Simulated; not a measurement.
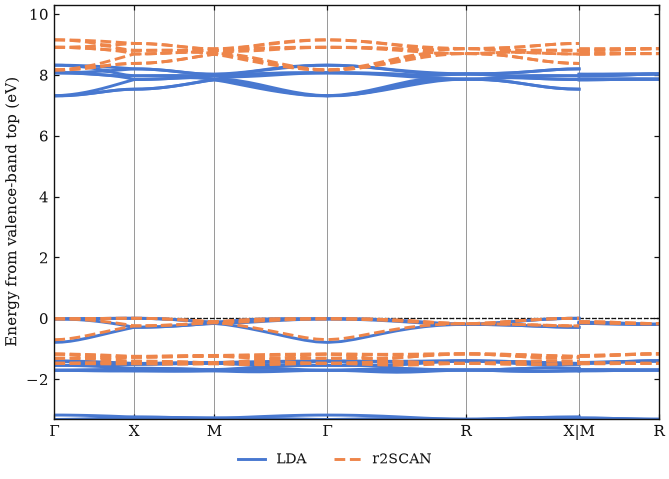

Band structures of N, space group P2_13 (No. 198), 8 atoms in the cell (cubic a = 5.815 Å), by two methods on the same cell. Each is counted from its own valence-band top.

**What changes from one method to the other?**

LDA gives a gap of 7.31 eV along the path and r2SCAN gives a gap of 8.16 eV along the path. Over the top 3 filled bands the two differ by 0.01 eV on average.

Settings. LDA: built-in PAW, no spin polarisation, no spin-orbit coupling, 5×5×5 k mesh, 420 eV cutoff, Fermi-Dirac smearing of 0.05 eV. r2SCAN: built-in PAW, no spin polarisation, no spin-orbit coupling, 5×5×5 k mesh, 500 eV cutoff, Fermi-Dirac smearing of 0.05 eV.

The PAW data sets were made with another functional. LDA, GGA and most meta-GGA functionals understate gaps.

Wall-clock times with 8 atoms in the input: LDA band structure, 17 s; r2SCAN band structure, 22 s. They ran on 4 threads of Intel Xeon at 2.5 GHz (Skylake/Cascade Lake). Each time covers all that its run computed. The hosts were shared with other jobs. The program was a development build.
